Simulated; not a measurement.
Here is a crystal structure:

```yaml
crystal:
  lattice:
    - [6.20524, 0.00000, 0.00000]
    - [0.00000, 6.20524, 0.00000]
    - [0.00000, 0.00000, 6.20524]
  atoms:
    - { symbol: Tb, position: [0.00000, 0.00000, 0.00000] }
    - { symbol: Te, position: [0.50000, 0.00000, 0.00000] }
    - { symbol: Tb, position: [0.00000, 0.50000, 0.50000] }
    - { symbol: Te, position: [0.50000, 0.50000, 0.50000] }
    - { symbol: Tb, position: [0.50000, 0.00000, 0.50000] }
    - { symbol: Te, position: [0.00000, 0.00000, 0.50000] }
    - { symbol: Tb, position: [0.50000, 0.50000, 0.00000] }
    - { symbol: Te, position: [0.00000, 0.50000, 0.00000] }
```

Question: What does this file describe?

Answer: The structure is one of TbTe. Space group Fm-3m (No. 225), lattice face-centred cubic. This arrangement goes by the name rock salt (NaCl type). With Z = 4, the cell contains 4 Tb, 4 Te. The coordination shell of Tb holds six Te in an octahedral arrangement at 3.10 Å. The Te atoms are each bonded to six Tb in an octahedral arrangement at 3.10 Å. The bonds build a three-dimensional framework.

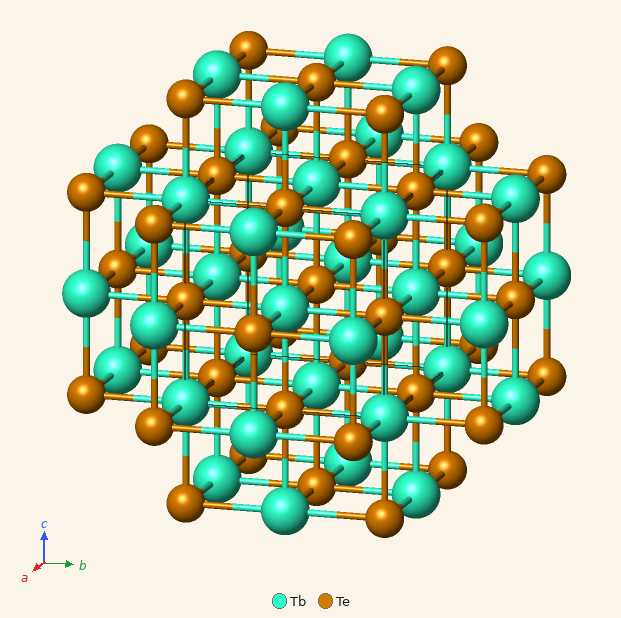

We look at a ball-and-stick model of the crystal slightly off an axis. The frame is the conventional unit cell; atoms at its boundary are shown with their periodic copies. Bonded neighbours in the next cells are drawn too.

Provenance: a structure as deposited in the Crystallography Open Database, scaled to 103.4 % of the listed volume; not relaxed. It went into a calculation with the program.

The run behind this (4 atoms in its input) took 14 min of wall time on one thread (processor not recorded). Launch command: `dft run input.yaml --threads 1 --pin off --max-ram 2560MiB --backend cpu --events-out ev --progress --plain --runs-dir out`. The program was a development build.
